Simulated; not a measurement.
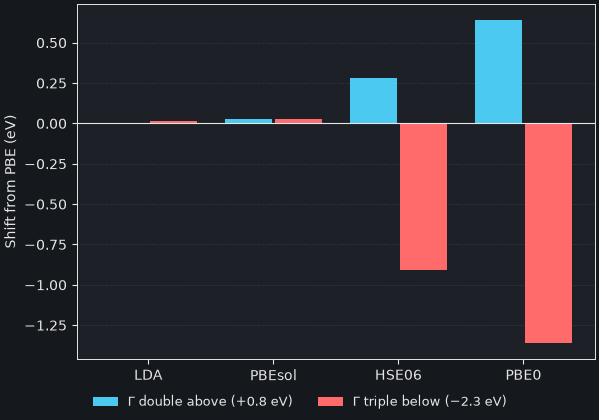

Levels near the Fermi level of CsCl-type NbRu, space group Pm-3m, 2 atoms in the cell (cubic a = 3.184 Å), a metal, by five methods on one cell, as shifts from PBE. Each level is counted from the Fermi level of its run and named by k point, degeneracy (spin aside) and side; the legend gives its PBE energy.

> Which method departs most from PBE, and how?

PBE0: it moves Γ double above by +0.64 eV and Γ triple below by −1.36 eV. Exact exchange pushes filled levels down from the Fermi level and so widens the occupied bands.

| method | Γ double above (eV) | Γ triple below (eV) |
| --- | --- | --- |
| LDA | 0.82 | −2.25 |
| PBE | 0.81 | −2.27 |
| PBEsol | 0.84 | −2.24 |
| HSE06 | 1.09 | −3.17 |
| PBE0 | 1.45 | −3.63 |

Settings. LDA: built-in PAW, 8×8×8 k mesh, 420 eV cutoff, Fermi-Dirac smearing of 0.05 eV. PBE: built-in PAW, 8×8×8 k mesh, 420 eV cutoff, Fermi-Dirac smearing of 0.05 eV. PBEsol: built-in PAW, 7×7×7 k mesh, 420 eV cutoff, Fermi-Dirac smearing of 0.05 eV. HSE06: built-in PAW, 6×6×6 k mesh, 420 eV cutoff, Fermi-Dirac smearing of 0.05 eV. PBE0: built-in PAW, 6×6×6 k mesh, 420 eV cutoff, Fermi-Dirac smearing of 0.05 eV. No run carries moments or holds spin-orbit coupling.

LDA, PBEsol, HSE06 and PBE0: the PAW data sets were made with another functional. HSE06 and PBE0: the k mesh is thin for exact exchange. PBE: with so many states at the Fermi level a magnetic or distorted state may lie lower. PBEsol: the k mesh is thin for a metal, so its Fermi level is uncertain. PBE0: unscreened exact exchange wrongly thins out the states at the Fermi level of a metal. The meshes or smearings differ, which moves the Fermi levels.

Wall-clock times with 2 atoms in the input: PBEsol single point, 0.35 s on 2 threads; PBE single point, 1.3 s on one thread; LDA single point, 1.6 s on 2 threads; PBE0 single point, 27 s on one NVIDIA H100 GPU, with 2 threads; HSE06 single point, 43 s on one NVIDIA H100 GPU, with 2 threads. They ran on 1 to 2 threads of various AMD EPYC and Intel Xeon processors, plus one NVIDIA H100 GPU for 2 of the runs. The times give a sense of scale, and aren't a controlled comparison. The hosts were shared with other jobs. The program was a development build.
